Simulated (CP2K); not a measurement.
## Energy of Sb along an even scaling of the cell

System: Sb (R-3m, 2 atoms in the cell).
Method: Kohn-Sham DFT of a periodic cell, PBEsol, GTH-PBE with UZH-TZVP basis, no spin polarisation (CP2K 2026.2).

The 6 runs differ only in the geometry, by an even scaling of the cell at fixed fractional positions. The structure derives from an entry of the Crystallography Open Database.

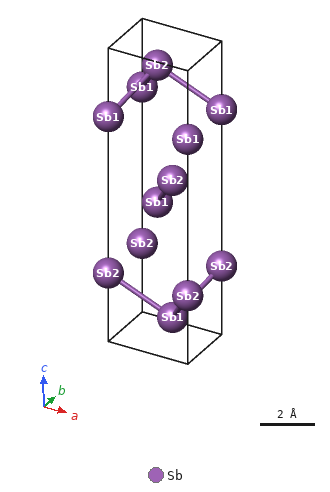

Figure 1. The structure of run 4 (ball-and-stick view of the cell 3 times as large as that of the calculation, set on its symmetry axes, seen slightly off an axis; atoms are numbered from 1 in the order of the input).

### Input of run 4
```
&GLOBAL
  PROJECT sb_eos
  RUN_TYPE ENERGY_FORCE
  PRINT_LEVEL LOW
&END GLOBAL
&FORCE_EVAL
  METHOD QS
  STRESS_TENSOR ANALYTICAL
  &DFT
    BASIS_SET_FILE_NAME BASIS_MOLOPT_UZH
    POTENTIAL_FILE_NAME POTENTIAL_UZH
    WFN_RESTART_FILE_NAME previous-RESTART.kp
    &MGRID
      CUTOFF 450
      REL_CUTOFF 60
      NGRIDS 4
    &END MGRID
    &QS
      METHOD GPW
      EPS_DEFAULT 1.0E-10
    &END QS
    &KPOINTS
      SCHEME MONKHORST-PACK 8 8 8
      GAMMA_CENTERED T
      SYMMETRY T
      SYMMETRY_BACKEND SPGLIB
    &END KPOINTS
    &SCF
      SCF_GUESS RESTART
      EPS_SCF 1.0E-6
      MAX_SCF 100
      ADDED_MOS 10
      CHOLESKY OFF
      EPS_EIGVAL 1.0E-7
      &DIAGONALIZATION ON
        ALGORITHM STANDARD
      &END DIAGONALIZATION
      &MIXING ON
        METHOD BROYDEN_MIXING
        ALPHA 0.4
        BETA 1.5
        NBUFFER 8
      &END MIXING
      &SMEAR ON
        METHOD FERMI_DIRAC
        ELECTRONIC_TEMPERATURE [K] 580.226
      &END SMEAR
    &END SCF
    &XC
      &XC_FUNCTIONAL
        &GGA_X_PBE_SOL
        &END GGA_X_PBE_SOL
        &GGA_C_PBE_SOL
        &END GGA_C_PBE_SOL
      &END XC_FUNCTIONAL
    &END XC
    &PRINT
      &KPOINTS ON
      &END KPOINTS
      &MULLIKEN ON
      &END MULLIKEN
      &MO ON
        ENERGIES T
        OCCUPATION_NUMBERS T
        &EACH
          QS_SCF 0
        &END EACH
        ADD_LAST NUMERIC
      &END MO
    &END PRINT
  &END DFT
  &SUBSYS
    &CELL
      A 4.5365081428 0.0000000000 0.0000000000
      B 2.4634389782 3.8093798092 0.0000000000
      C 2.4634389782 1.3406065134 3.5656904951
      PERIODIC XYZ
    &END CELL
    &COORD
      SCALED
      Sb  0.7665100000 0.7665100000 0.7665100000
      Sb  0.2334900000 0.2334900000 0.2334900000
    &END COORD
    &KIND Sb
      BASIS_SET TZVP-MOLOPT-PBE-GTH-q5
      POTENTIAL GTH-PBE-q5
    &END KIND
    &PRINT
      &ATOMIC_COORDINATES ON
      &END ATOMIC_COORDINATES
      &CELL ON
      &END CELL
      &SYMMETRY ON
      &END SYMMETRY
    &END PRINT
  &END SUBSYS
  &PRINT
    &FORCES ON
    &END FORCES
    &STRESS_TENSOR ON
    &END STRESS_TENSOR
  &END PRINT
&END FORCE_EVAL
```

Command:
```bash
OMP_NUM_THREADS=1 cp2k.psmp -i sb_eos.inp -o sb_eos.out
```

Lattice vectors (Å) and fractional positions of run 4:
```
   4.536508    0.000000    0.000000
   2.463439    3.809380    0.000000
   2.463439    1.340607    3.565690
Sb  0.766510  0.766510  0.766510
Sb  0.233490  0.233490  0.233490
```

Run 3 differs from it as follows:
```diff
-      A 4.5365081428 0.0000000000 0.0000000000
-      B 2.4634389782 3.8093798092 0.0000000000
-      C 2.4634389782 1.3406065134 3.5656904951
+      A 4.4764148665 0.0000000000 0.0000000000
+      B 2.4308068051 3.7589185058 0.0000000000
+      C 2.4308068051 1.3228480448 3.5184572449
```

### Results, with one run withheld

| run | volume per atom (Å³) | free energy per atom, from the lowest run given (meV) | pressure (GPa) |
| --- | --- | --- | --- |
| 1 | 28.393 | 62.79 | 7.10 |
| 2 | 28.998 | 39.28 | 5.40 |
| 3 | 29.602 | ? | ? |
| 4 | 30.810 | 2.73 | 1.29 |
| 5 | 31.414 | 0.00 | 0.18 |
| 6 | 32.018 | 1.22 | −0.82 |

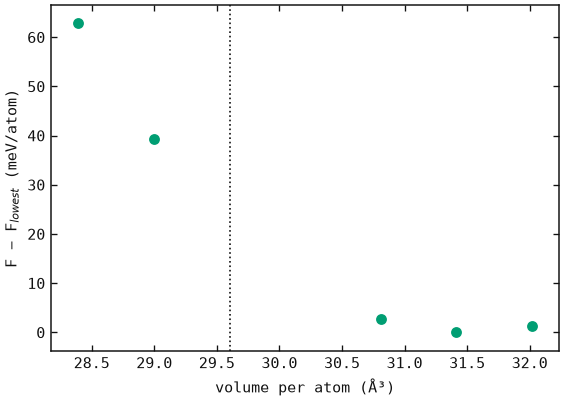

Figure 2. Free energy per atom of the runs given; the dotted line marks run 3.

Estimate the energy of run 3 from the others.

A cubic polynomial in V^(−2/3) (the Birch–Murnaghan form), fitted to the 5 runs given, misses them by under 0.01 meV per atom. With x = V^(−2/3) − 0.10295 Å⁻², it reads F = 8.8255 + 6524.8 x + 1.2054e+06 x² + 2.7983e+06 x³ (meV per atom). At run 3 it gives 21.85 meV per atom, and the run itself gives 21.84. The slope of the fit gives a pressure −dF/dV of 3.88 GPa there, and the run prints 3.88 GPa. The fit has its minimum at 31.520 Å³ per atom, where V d²F/dV² gives 53.7 GPa. Cell shape and fractional positions are held, so this is the stiffness under even scaling; the relaxed bulk modulus wasn't computed.

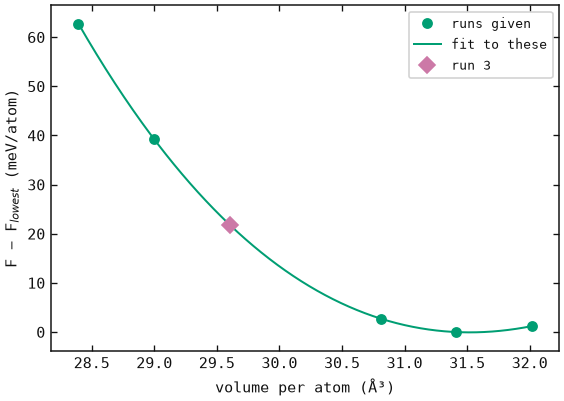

Figure 3. The fit and the withheld run.

### Some lines of the output (run 3)
```
[...]
 CELL_REF| Volume [angstrom^3]:                                        59.203246
                        Smear method:                                FERMI_DIRAC
  Step     Update method      Time    Convergence         Total energy    Change
  Fermi energy:                                                 0.21230003240947
  Total energy:                                               -11.04083600747346
  Total energy (extrapolated to T->0):                        -11.04077931526092
 MO| E(Fermi):            0.212300 a.u.          5.776978 eV
 MO| Band gap:            0.183937 a.u.          5.005180 eV
 MO| Band gap:            0.198356 a.u.          5.397538 eV
 MO| Band gap:            0.203736 a.u.          5.543928 eV
 MO| Band gap:            0.201807 a.u.          5.491437 eV
 MO| Band gap:            0.132845 a.u.          3.614885 eV
 MO| Band gap:            0.195287 a.u.          5.314042 eV
 MO| Band gap:            0.174506 a.u.          4.748563 eV
```

Time and hardware: 6 timed runs behind this (PBEsol single point; inputs of 2 atoms) took 19 to 26 s of wall time each (median 23 s), on one thread of Intel Xeon Platinum 8375C (Ice Lake). The hosts were shared with other jobs, which can slow a run.
